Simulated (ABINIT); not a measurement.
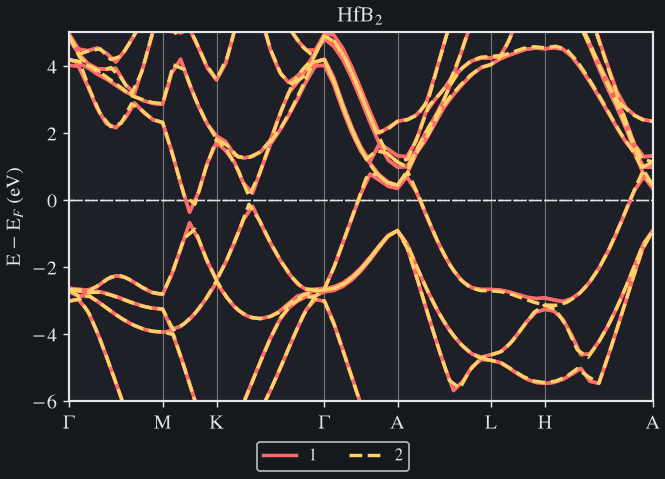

Band structures of AlB2-type HfB$_{2}$, space group P6/mmm, 3 atoms in the cell (a = 3.140 Å, c = 3.480 Å (hexagonal axes)), by two methods on the same cell. Each is counted from its own Fermi level.

> Which curve is which? The methods: HCTH407+SOC, HCTH407.

1 is HCTH407+SOC; 2 is HCTH407. HCTH407+SOC gives a metal and HCTH407 gives a metal. Spin-orbit coupling splits levels that are degenerate without it.

Settings. HCTH407+SOC: JTH PAW PBE v2.0, spin-orbit coupling, no magnetisation, 10×10×8 k mesh, 517 eV cutoff, Fermi-Dirac smearing of 0.05 eV (ABINIT 10.8.3 (patched build)). HCTH407: JTH PAW PBE v2.0, no spin polarisation, no spin-orbit coupling, 10×10×8 k mesh, 463 eV cutoff, Fermi-Dirac smearing of 0.05 eV (ABINIT 10.8.3 (patched build)).

The PAW data sets were made with another functional. The cell is at −8 GPa in HCTH407+SOC.

Wall-clock times with 3 atoms in the input: HCTH407 band structure, 42 s on one thread of Arm Neoverse V1; HCTH407 band structure with spin-orbit coupling, 3.8 min on one thread of Intel Xeon at 2.7 GHz. Each time covers all that its run computed. The hosts were shared with other jobs, which can slow a run.
